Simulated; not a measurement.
Mo: geometry relaxation (part 1 of 3)

- system: Mo (slab, 20 atoms in the cell)
- method: DFT PBE+D3(BJ), scalar-relativistic, plane waves, PAW, no spin polarisation

The structure derives from an entry of the Crystallography Open Database. The input holds or restrains some coordinates. It belongs to a series of runs on one base structure; here: clean slab, lower planes held.

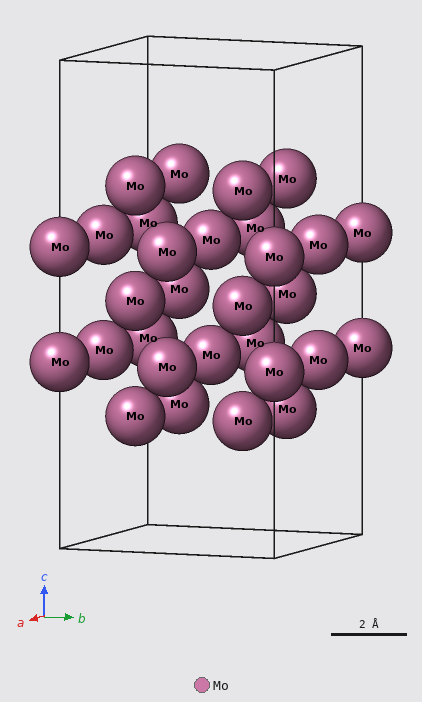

*The starting structure (spheres-only view of the cell of the calculation, with the vacuum cut short, seen slightly off an axis). An atom can appear more than once, as a periodic image.*

**Input file**
```yaml
crystal:
  lattice:
    - [6.2604336893, 0.0, 0.0]
    - [0.0, 6.2604336893, 0.0]
    - [0.0, 0.0, 22.2604336893]
  atoms:
    - { symbol: Mo, position: [0.25, 0.75, 0.3593820368] }
    - { symbol: Mo, position: [0.25, 0.25, 0.3593820368] }
    - { symbol: Mo, position: [0.75, 0.75, 0.3593820368] }
    - { symbol: Mo, position: [0.75, 0.25, 0.3593820368] }
    - { symbol: Mo, position: [0.5, 0.5, 0.4296910184] }
    - { symbol: Mo, position: [0.5, 0.0, 0.4296910184] }
    - { symbol: Mo, position: [0.0, 0.5, 0.4296910184] }
    - { symbol: Mo, position: [0.0, 0.0, 0.4296910184] }
    - { symbol: Mo, position: [0.75, 0.25, 0.5] }
    - { symbol: Mo, position: [0.75, 0.75, 0.5] }
    - { symbol: Mo, position: [0.25, 0.25, 0.5] }
    - { symbol: Mo, position: [0.25, 0.75, 0.5] }
    - { symbol: Mo, position: [0.0, 0.0, 0.5703089816] }
    - { symbol: Mo, position: [0.0, 0.5, 0.5703089816] }
    - { symbol: Mo, position: [0.5, 0.0, 0.5703089816] }
    - { symbol: Mo, position: [0.5, 0.5, 0.5703089816] }
    - { symbol: Mo, position: [0.25, 0.75, 0.6406179632] }
    - { symbol: Mo, position: [0.25, 0.25, 0.6406179632] }
    - { symbol: Mo, position: [0.75, 0.75, 0.6406179632] }
    - { symbol: Mo, position: [0.75, 0.25, 0.6406179632] }
basis:
  ecutwfc: 420
kpoints:
  mp_grid: { grid: [3, 3, 1] }
hamiltonian:
  xc: pbe
  dispersion: d3bj
scf:
  occupations: { method: gaussian, width: 0.1 }
output:
  forces: true
  eigenvalues: true
  write_density: true
  write_potential: true
  elf: true
  volumetric_format: npy
relax:
  adjacent_minimum: "off"
  f_tol: 0.03
  max_steps: 70
  constraints: [{ sites: [0, 1, 2, 3, 4, 5, 6, 7] }]
efield:
  axis: 3
  dipole_correction: true
  ramp_width: 0.04
```

Run on 4 threads of Arm Neoverse V2, 24 GiB of memory available, shared host.

Run as:
```bash
dft run input.yaml --threads 4 --pin off --max-ram 10240MiB --backend cpu --events-out ev --progress --plain --runs-dir out
```

**Output**
```
Engine: dft, aarch64-unknown-linux-gnu
Pseudopotentials: kind: paw
Pseudopotential: Mo, paw, valence charge 14, recommended cutoff 420 eV (normal), Mo.paw
Functional definition: PBE
  parameter kappa = 0.804
  parameter beta = 0.06672455060314922
  exchange = pbe_x(kappa = kappa, mu = beta*pi^2/3)
  correlation = pbe_c(beta = beta)
Crystal: 20 atoms, lattice volume = 872.454 Å³
Basis set: ecut = 420 eV, 17063 PW (Γ), exchange–correlation on 90×90×300 points (8 copies of the dense FFT grid, shifted against one another)
Bands: 168, of which v1, the nominal top of the filled ones, is band 140 counted from 1 (139 counted from 0)
Symmetry: 32 space group operations
k-points: 3 of 9
Non-local potential: Mo, projectors of the file, l = 0: 3, l = 1: 2, l = 2: 2, l = 3: 1
PAW form: soft (Blöchl's): semilocal exchange-correlation on the pseudo side does not see the compensation charge
PAW one-centre angular grid: Mo, 590 points (default); XC on 64 Gauss nodes
Initial density: superposition of atomic densities (neutral atoms: chi_scale 0, normalization atom), corrected by the library's trained network
Initial wavefunctions: pseudopotential atomic-orbital guess
Functional: x = pbe(κ = 0.804, μ = 0.2195149727645171), c = pbe(β = 0.06672455060314922)
SCF iter   1: F=—  HF=-99113.353092 eV  |F-HF|=—  |Δ(HF+E_count)|=         —  Δρ=8.33e-3  dr2=2.08e0  ethr=1.77e-3  p=0.000 e·Å  D=4.65e-14 V/Å  ΔV_dip=-0.00 eV  dr2_dipole=1.05e-9  V_vac-E_F(+/−)=3.96/3.96 eV  ⟨swp⟩=11.0  Hψ=2551  notcnv=0
efield: sawtooth ramp at fractional position 0.9800 (placed from the atoms, in the widest stretch of the axis that holds none; the zero of the levels goes with the place), width 0.0400; the density the first Hamiltonian is built on has a dipole p = 0.000 e·Å; the dipole correction subtracts the counter field D = 4.65e-14 V/Å, which shifts the + side's vacuum level by -0.00 eV against the − side's; the planar-averaged density in the ramp window peaks in size at 1.3e-5 e/Å³
preconditioner: auto → LDOS  [metal: Δε(μ)=0.037 eV  Ē_g=3.539 eV  σ=0.100 eV  W_gap=0.20  n_scr=162 (ndim 8)  ℏωp=13.8 eV  f_vac=0.554  D(μ)=34.97/eV (n_scr^D=294)  β→1.0]
SCF iter   2: F=—  HF=-99113.220420 eV  |F-HF|=—  |Δ(HF+E_count)|=   1.33e-1  Δρ=3.59e-3  dr2=3.06e-1  ethr=7.44e-4  p=0.000 e·Å  D=6.20e-7 V/Å  ΔV_dip=-0.00 eV  dr2_dipole=2.01e-10  V_vac-E_F(+/−)=3.92/3.92 eV  ⟨swp⟩=2.0  Hψ=682  notcnv=0  defer=44
SCF iter   3: F=—  HF=-99113.213211 eV  |F-HF|=—  |Δ(HF+E_count)|=   7.21e-3  Δρ=2.17e-3  dr2=8.13e-2  ethr=1.09e-4  p=-0.000 e·Å  D=-2.00e-7 V/Å  ΔV_dip=0.00 eV  dr2_dipole=3.08e-10  V_vac-E_F(+/−)=3.95/3.95 eV  ⟨swp⟩=2.0  Hψ=651  notcnv=0  defer=44
SCF iter   4: F=—  HF=-99113.203932 eV  |F-HF|=—  |Δ(HF+E_count)|=   9.28e-3  Δρ=4.22e-4  dr2=5.55e-3  ethr=2.90e-5  p=0.000 e·Å  D=4.01e-8 V/Å  ΔV_dip=-0.00 eV  dr2_dipole=1.26e-10  V_vac-E_F(+/−)=3.96/3.96 eV  ⟨swp⟩=2.3  Hψ=644  notcnv=0  defer=44
SCF iter   5: F=—  HF=-99113.203258 eV  |F-HF|=—  |Δ(HF+E_count)|=   6.74e-4  Δρ=1.03e-4  dr2=1.77e-4  ethr=1.98e-6  p=0.000 e·Å  D=7.08e-8 V/Å  ΔV_dip=-0.00 eV  dr2_dipole=6.17e-11  V_vac-E_F(+/−)=3.97/3.97 eV  ⟨swp⟩=2.3  Hψ=686  notcnv=0  defer=19
SCF iter   6: F=-99113.203270 eV  HF=-99113.203273 eV  |F-HF|=2.22e-6  |Δ(HF+E_count)|=   1.45e-5  Δρ=2.63e-5  dr2=1.77e-5  ethr=8.04e-9  p=0.000 e·Å  D=1.01e-7 V/Å  ΔV_dip=-0.00 eV  dr2_dipole=2.37e-11  V_vac-E_F(+/−)=3.97/3.97 eV  ⟨swp⟩=23.0  Hψ=5555  notcnv=0
SCF 1 converged in 6 iterations: F = -99113.203270 eV  dr2 = 1.77e-5
  greatest PAW one-centre occupation: 0.998 electrons in one spin orbital (limit 2), on the Mo atom at site 19 (counted from 0), in its partial waves of l = 0
relax step   1: F+E_penalty+E_count = -99113.20327038 eV  Δ(F+E_penalty+E_count) = +0.000e0 eV  max|allowed force component| = 1.156e0 eV/Å  Δτ_max = 0.0000 Å  (6 SCF iters, dr2 threshold 2.25e-5 eV, accepted)
Initial density: handed on by an earlier stage of this run
Initial wavefunctions: those handed on with the density
iter 1 solved again at ethr=2.77e-3 eV; its pass at ethr=3.10e-3 eV (dr2=7.74e0 eV) is discarded
SCF iter   1: F=—  HF=-99113.651185 eV  |F-HF|=—  |Δ(HF+E_count)|=         —  Δρ=1.23e-2  dr2=8.15e0  ethr=2.77e-3  p=0.000 e·Å  D=4.67e-7 V/Å  ΔV_dip=-0.00 eV  dr2_dipole=2.62e0  V_vac-E_F(+/−)=4.07/4.07 eV  ⟨swp⟩=1.0  Hψ=1726  notcnv=0  defer=16
efield: sawtooth ramp at fractional position 0.9800 (handed on by an earlier solve), width 0.0400; the density the first Hamiltonian is built on has a dipole p = 0.000 e·Å; the dipole correction subtracts the counter field D = 4.67e-7 V/Å, which shifts the + side's vacuum level by -0.00 eV against the − side's; the planar-averaged density in the ramp window peaks in size at 1.7e-6 e/Å³
preconditioner: auto → LDOS  [metal: Δε(μ)=0.032 eV  Ē_g=3.701 eV  σ=0.100 eV  W_gap=0.18  n_scr=162 (ndim 8)  ℏωp=13.8 eV  f_vac=0.559  D(μ)=31.55/eV (n_scr^D=262)  β→1.0]
SCF iter   2: F=—  HF=-99113.602454 eV  |F-HF|=—  |Δ(HF+E_count)|=   4.87e-2  Δρ=8.66e-3  dr2=1.58e0  ethr=2.77e-3  p=0.005 e·Å  D=9.39e-4 V/Å  ΔV_dip=-0.02 eV  dr2_dipole=1.28e-6  V_vac-E_F(+/−)=3.99/4.01 eV  ⟨swp⟩=2.3  Hψ=658  notcnv=0  defer=16
SCF iter   3: F=—  HF=-99113.476430 eV  |F-HF|=—  |Δ(HF+E_count)|=   1.26e-1  Δρ=4.79e-3  dr2=5.31e-1  ethr=5.65e-4  p=0.003 e·Å  D=5.55e-4 V/Å  ΔV_dip=-0.01 eV  dr2_dipole=1.25e-2  V_vac-E_F(+/−)=3.99/4.00 eV  ⟨swp⟩=2.7  Hψ=853  notcnv=0  defer=41
SCF iter   4: F=—  HF=-99113.425236 eV  |F-HF|=—  |Δ(HF+E_count)|=   5.12e-2  Δρ=8.21e-4  dr2=1.98e-2  ethr=1.90e-4  p=0.004 e·Å  D=8.20e-4 V/Å  ΔV_dip=-0.02 eV  dr2_dipole=2.09e-3  V_vac-E_F(+/−)=3.99/4.00 eV  ⟨swp⟩=2.0  Hψ=630  notcnv=0  defer=43
SCF iter   5: F=—  HF=-99113.422205 eV  |F-HF|=—  |Δ(HF+E_count)|=   3.03e-3  Δρ=3.38e-4  dr2=4.55e-3  ethr=7.05e-6  p=0.007 e·Å  D=1.55e-3 V/Å  ΔV_dip=-0.03 eV  dr2_dipole=3.10e-4  V_vac-E_F(+/−)=3.97/4.00 eV  ⟨swp⟩=2.0  Hψ=670  notcnv=0  defer=46
SCF iter   6: F=—  HF=-99113.422087 eV  |F-HF|=—  |Δ(HF+E_count)|=   1.18e-4  Δρ=1.74e-4  dr2=5.57e-4  ethr=1.62e-6  p=0.009 e·Å  D=1.92e-3 V/Å  ΔV_dip=-0.04 eV  dr2_dipole=2.01e-6  V_vac-E_F(+/−)=3.96/4.00 eV  ⟨swp⟩=2.0  Hψ=714  notcnv=0  defer=46
SCF iter   7: F=-99113.422053 eV  HF=-99113.422057 eV  |F-HF|=3.51e-6  |Δ(HF+E_count)|=   3.05e-5  Δρ=3.64e-5  dr2=2.09e-5  ethr=2.98e-8  p=0.010 e·Å  D=2.13e-3 V/Å  ΔV_dip=-0.05 eV  dr2_dipole=3.18e-7  V_vac-E_F(+/−)=3.96/4.00 eV  ⟨swp⟩=23.7  Hψ=5819  notcnv=0
SCF 2 converged in 7 iterations: F = -99113.422053 eV  dr2 = 2.09e-5
  greatest PAW one-centre occupation: 0.999 electrons in one spin orbital (limit 2), on the Mo atom at site 19 (counted from 0), in its partial waves of l = 0
relax step   2: F+E_penalty+E_count = -99113.42205323 eV  Δ(F+E_penalty+E_count) = -2.188e-1 eV  max|allowed force component| = 1.193e0 eV/Å  Δτ_max = 0.1991 Å  (7 SCF iters, dr2 threshold 8.36e-5 eV, accepted)
iter 1 solved again at ethr=1.07e-3 eV; its pass at ethr=3.10e-3 eV (dr2=3.00e0 eV) is discarded
SCF iter   1: F=—  HF=-99113.775828 eV  |F-HF|=—  |Δ(HF+E_count)|=         —  Δρ=5.86e-3  dr2=2.87e0  ethr=1.07e-3  p=0.010 e·Å  D=2.13e-3 V/Å  ΔV_dip=-0.05 eV  dr2_dipole=1.13e0  V_vac-E_F(+/−)=3.89/3.94 eV  ⟨swp⟩=1.3  Hψ=1494  notcnv=0  defer=50
efield: sawtooth ramp at fractional position 0.9800 (handed on by an earlier solve), width 0.0400; the density the first Hamiltonian is built on has a dipole p = 0.010 e·Å; the dipole correction subtracts the counter field D = 2.13e-3 V/Å, which shifts the + side's vacuum level by -0.05 eV against the − side's; the planar-averaged density in the ramp window peaks in size at 2.2e-6 e/Å³
preconditioner: auto → LDOS  [metal: Δε(μ)=0.101 eV  Ē_g=3.650 eV  σ=0.100 eV  W_gap=0.43  n_scr=162 (ndim 8)  ℏωp=13.8 eV  f_vac=0.558  D(μ)=23.72/eV (n_scr^D=154)  β→1.0]
SCF iter   2: F=—  HF=-99113.753977 eV  |F-HF|=—  |Δ(HF+E_count)|=   2.19e-2  Δρ=4.21e-3  dr2=4.31e-1  ethr=1.02e-3  p=0.026 e·Å  D=5.40e-3 V/Å  ΔV_dip=-0.12 eV  dr2_dipole=1.98e-3  V_vac-E_F(+/−)=3.91/4.03 eV  ⟨swp⟩=3.3  Hψ=643  notcnv=0  defer=50
SCF iter   3: F=—  HF=-99113.727985 eV  |F-HF|=—  |Δ(HF+E_count)|=   2.60e-2  Δρ=2.72e-3  dr2=2.24e-1  ethr=1.54e-4  p=0.025 e·Å  D=5.16e-3 V/Å  ΔV_dip=-0.11 eV  dr2_dipole=6.88e-3  V_vac-E_F(+/−)=3.90/4.02 eV  ⟨swp⟩=2.7  Hψ=803  notcnv=0  defer=50
SCF iter   4: F=—  HF=-99113.710873 eV  |F-HF|=—  |Δ(HF+E_count)|=   1.71e-2  Δρ=6.99e-4  dr2=1.44e-2  ethr=8.01e-5  p=0.025 e·Å  D=5.26e-3 V/Å  ΔV_dip=-0.12 eV  dr2_dipole=1.07e-3  V_vac-E_F(+/−)=3.91/4.03 eV  ⟨swp⟩=2.0  Hψ=598  notcnv=0  defer=50
SCF iter   5: F=—  HF=-99113.708577 eV  |F-HF|=—  |Δ(HF+E_count)|=   2.30e-3  Δρ=2.38e-4  dr2=1.98e-3  ethr=5.16e-6  p=0.025 e·Å  D=5.19e-3 V/Å  ΔV_dip=-0.12 eV  dr2_dipole=8.17e-5  V_vac-E_F(+/−)=3.91/4.03 eV  ⟨swp⟩=2.0  Hψ=693  notcnv=0  defer=50
SCF iter   6: F=—  HF=-99113.708458 eV  |F-HF|=—  |Δ(HF+E_count)|=   1.18e-4  Δρ=7.10e-5  dr2=1.17e-4  ethr=7.07e-7  p=0.025 e·Å  D=5.08e-3 V/Å  ΔV_dip=-0.11 eV  dr2_dipole=7.15e-7  V_vac-E_F(+/−)=3.92/4.03 eV  ⟨swp⟩=2.0  Hψ=597  notcnv=0  defer=50
SCF iter   7: F=-99113.708456 eV  HF=-99113.708459 eV  |F-HF|=2.64e-6  |Δ(HF+E_count)|=   4.44e-7  Δρ=1.75e-5  dr2=6.79e-6  ethr=3.18e-8  p=0.024 e·Å  D=4.93e-3 V/Å  ΔV_dip=-0.11 eV  dr2_dipole=1.53e-7  V_vac-E_F(+/−)=3.92/4.03 eV  ⟨swp⟩=22.0  Hψ=5764  notcnv=0
SCF 3 converged in 7 iterations: F = -99113.708456 eV  dr2 = 6.79e-6
relax step   3: F+E_penalty+E_count = -99113.70845616 eV  Δ(F+E_penalty+E_count) = -2.864e-1 eV  max|allowed force component| = 1.361e-1 eV/Å  Δτ_max = 0.0584 Å  (7 SCF iters, dr2 threshold 8.89e-5 eV, accepted)
SCF iter   1: F=—  HF=-99113.717358 eV  |F-HF|=—  |Δ(HF+E_count)|=         —  Δρ=2.05e-3  dr2=3.14e-1  ethr=6.11e-4  p=0.024 e·Å  D=4.93e-3 V/Å  ΔV_dip=-0.11 eV  dr2_dipole=1.12e-1  V_vac-E_F(+/−)=3.94/4.05 eV  ⟨swp⟩=2.0  Hψ=670  notcnv=0  defer=26
efield: sawtooth ramp at fractional position 0.9800 (handed on by an earlier solve), width 0.0400; the density the first Hamiltonian is built on has a dipole p = 0.024 e·Å; the dipole correction subtracts the counter field D = 4.93e-3 V/Å, which shifts the + side's vacuum level by -0.11 eV against the − side's; the planar-averaged density in the ramp window peaks in size at 6.8e-7 e/Å³
preconditioner: auto → LDOS  [metal: Δε(μ)=0.054 eV  Ē_g=3.641 eV  σ=0.100 eV  W_gap=0.29  n_scr=162 (ndim 8)  ℏωp=13.8 eV  f_vac=0.557  D(μ)=25.13/eV (n_scr^D=180)  β→1.0]
SCF iter   2: F=—  HF=-99113.711654 eV  |F-HF|=—  |Δ(HF+E_count)|=   5.70e-3  Δρ=6.60e-4  dr2=1.75e-2  ethr=1.12e-4  p=0.021 e·Å  D=4.34e-3 V/Å  ΔV_dip=-0.10 eV  dr2_dipole=4.03e-3  V_vac-E_F(+/−)=3.94/4.04 eV  ⟨swp⟩=1.0  Hψ=582  notcnv=0  defer=28
SCF iter   3: F=—  HF=-99113.712514 eV  |F-HF|=—  |Δ(HF+E_count)|=   8.60e-4  Δρ=8.71e-4  dr2=1.77e-2  ethr=6.25e-6  p=0.021 e·Å  D=4.44e-3 V/Å  ΔV_dip=-0.10 eV  dr2_dipole=1.15e-5  V_vac-E_F(+/−)=3.94/4.03 eV  ⟨swp⟩=3.0  Hψ=838  notcnv=0  defer=28
SCF iter   4: F=—  HF=-99113.710894 eV  |F-HF|=—  |Δ(HF+E_count)|=   1.62e-3  Δρ=1.22e-4  dr2=3.54e-4  ethr=6.25e-6  p=0.022 e·Å  D=4.48e-3 V/Å  ΔV_dip=-0.10 eV  dr2_dipole=7.19e-8  V_vac-E_F(+/−)=3.93/4.03 eV  ⟨swp⟩=2.0  Hψ=627  notcnv=0  defer=28
SCF iter   5: F=—  HF=-99113.710429 eV  |F-HF|=—  |Δ(HF+E_count)|=   4.65e-4  Δρ=2.97e-5  dr2=1.85e-5  ethr=1.26e-7  p=0.022 e·Å  D=4.60e-3 V/Å  ΔV_dip=-0.10 eV  dr2_dipole=1.17e-7  V_vac-E_F(+/−)=3.93/4.03 eV  ⟨swp⟩=3.0  Hψ=745  notcnv=0  defer=28
SCF iter   6: F=—  HF=-99113.710432 eV  |F-HF|=—  |Δ(HF+E_count)|=   3.55e-6  Δρ=1.17e-5  dr2=4.32e-6  ethr=6.62e-9  p=0.023 e·Å  D=4.73e-3 V/Å  ΔV_dip=-0.11 eV  dr2_dipole=9.60e-9  V_vac-E_F(+/−)=3.93/4.03 eV  ⟨swp⟩=2.3  Hψ=825  notcnv=0  defer=28
SCF iter   7: F=—  HF=-99113.710433 eV  |F-HF|=—  |Δ(HF+E_count)|=   3.57e-7  Δρ=9.86e-6  dr2=2.31e-6  ethr=4.13e-10  p=0.023 e·Å  D=4.82e-3 V/Å  ΔV_dip=-0.11 eV  dr2_dipole=2.14e-7  V_vac-E_F(+/−)=3.93/4.03 eV  ⟨swp⟩=20.0  Hψ=4685  notcnv=0
SCF iter   8: F=-99113.710433 eV  HF=-99113.710433 eV  |F-HF|=2.64e-8  |Δ(HF+E_count)|=   1.32e-7  Δρ=2.95e-6  dr2=2.13e-7  ethr=4.13e-10  p=0.024 e·Å  D=4.88e-3 V/Å  ΔV_dip=-0.11 eV  dr2_dipole=2.72e-10  V_vac-E_F(+/−)=3.93/4.03 eV  ⟨swp⟩=9.3  Hψ=3923  notcnv=0
SCF 4 converged in 8 iterations: F = -99113.710433 eV  dr2 = 2.13e-7
relax step   4: F+E_penalty+E_count = -99113.71043266 eV  Δ(F+E_penalty+E_count) = -1.977e-3 eV  max|allowed force component| = 3.193e-2 eV/Å  Δτ_max = 0.0186 Å  (8 SCF iters, dr2 threshold 1.16e-6 eV, accepted)
```
